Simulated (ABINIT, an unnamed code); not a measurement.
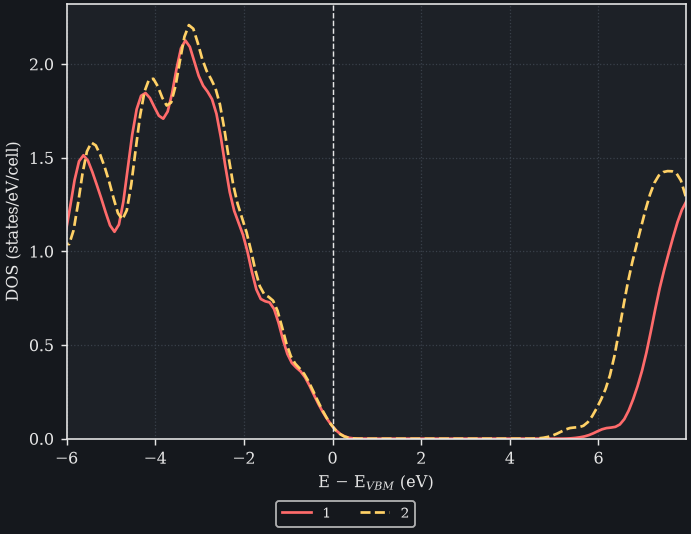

Total densities of states of wurtzite BN, space group P6_3mc, 4 atoms in the cell (a = 2.554 Å, c = 4.227 Å (hexagonal axes)), by two methods on the same cell. The DOS curves are built from the levels of the k mesh with Gaussians 0.55 eV wide, which also blur the band edges; ripples of that width can come from the mesh. Each is counted from its own valence-band top.

Q: Which curve is which? The methods: r2SCAN (unnamed code), LDA (ABINIT).

A: 1 is r2SCAN (unnamed code); 2 is LDA (ABINIT). r2SCAN (unnamed code) gives a gap of 5.76 eV and LDA (ABINIT) gives a gap of 4.97 eV.

Settings. r2SCAN (unnamed code): unnamed-code PAW, no spin polarisation, no spin-orbit coupling, 12×12×6 k mesh, 500 eV cutoff, Fermi-Dirac smearing of 0.05 eV (unnamed code). LDA (ABINIT): JTH PAW LDA v2.0, no spin polarisation, no spin-orbit coupling, 12×12×6 k mesh, 707 eV cutoff, Fermi-Dirac smearing of 0.05 eV (ABINIT).

Gaps are the smallest over all k points computed. The two runs differ in program as well. The cell is at −5 GPa in r2SCAN (unnamed code) and −14 GPa in LDA (ABINIT). LDA, GGA and most meta-GGA functionals understate gaps. The usual form of BN is layered hexagonal. r2SCAN (unnamed code): the PAW data sets were made with another functional.

Wall times with 4 atoms in the input: r2SCAN band structure in the unnamed code, 7.6 s on one thread of Intel Xeon at 2.3 GHz. Time covers all that its run computed. The hosts were shared, so the times are rough. The unnamed code was a development build.
